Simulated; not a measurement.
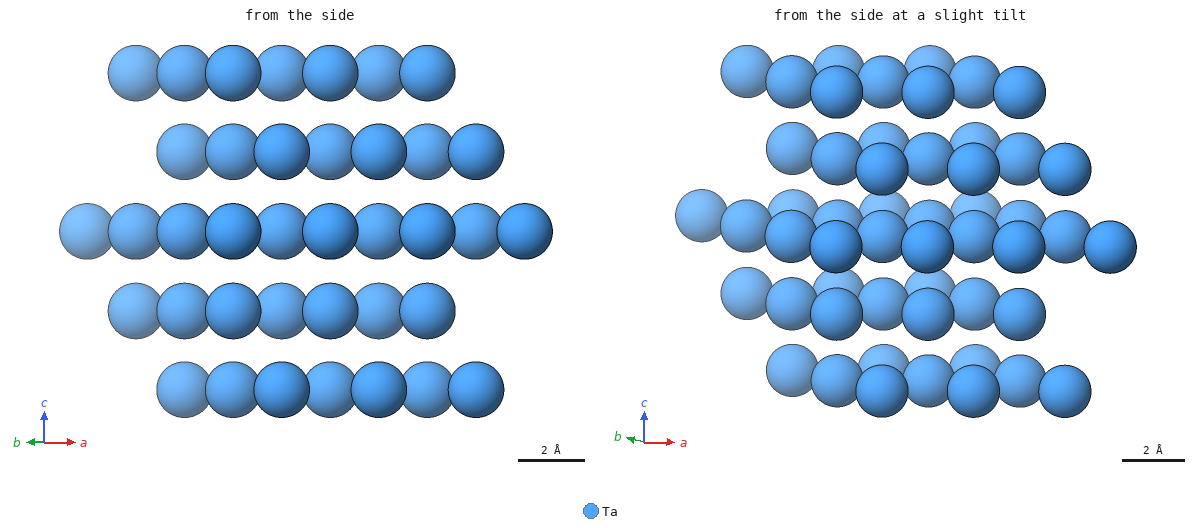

A spheres-only picture of a periodic slab, seen from the side and from the side at a slight tilt. The surface normal points up in side views; the vacuum is left out. 3×3 cells are drawn in the plane, with atoms at the edges repeated.

The cell holds 5 Ta. The slab was cut from bulk Ta (Fm-3m).

Question: How far does the slab extend along the normal?

Answer: About 10 Å from the lowest to the highest atom.

Question: Give the sequence of planes from the top.

Answer: Five planes: Ta / Ta / Ta / Ta / Ta.

Question: Which (hkl) is this?

Answer: (1 1 1).

Results below were computed with DFT PBEsol, scalar-relativistic, plane waves, PAW; the settings were 420 eV cutoff, a 12×12×1 k-point grid, Gaussian smearing of 0.1 eV, no spin polarisation.

Question: What is the work function on either side?

Answer: 4.73 eV on both faces.

Its origin is a structure based on an entry of the Crystallography Open Database, from which, or from its relaxed cell, a slab was cut. The atoms were relaxed in a fixed cell with DFT PBEsol, scalar-relativistic, plane waves, PAW.

Cost: the PBEsol relaxation behind this (5 atoms in its input) needed 57 s on one thread of Arm Neoverse V1, with a peak memory of 0.41 GiB. The command was `dft run input.yaml --threads 1 --pin off --max-ram 2560MiB --backend cpu --events-out ev --progress --plain --runs-dir out`. The host was shared, and the program was a development build.
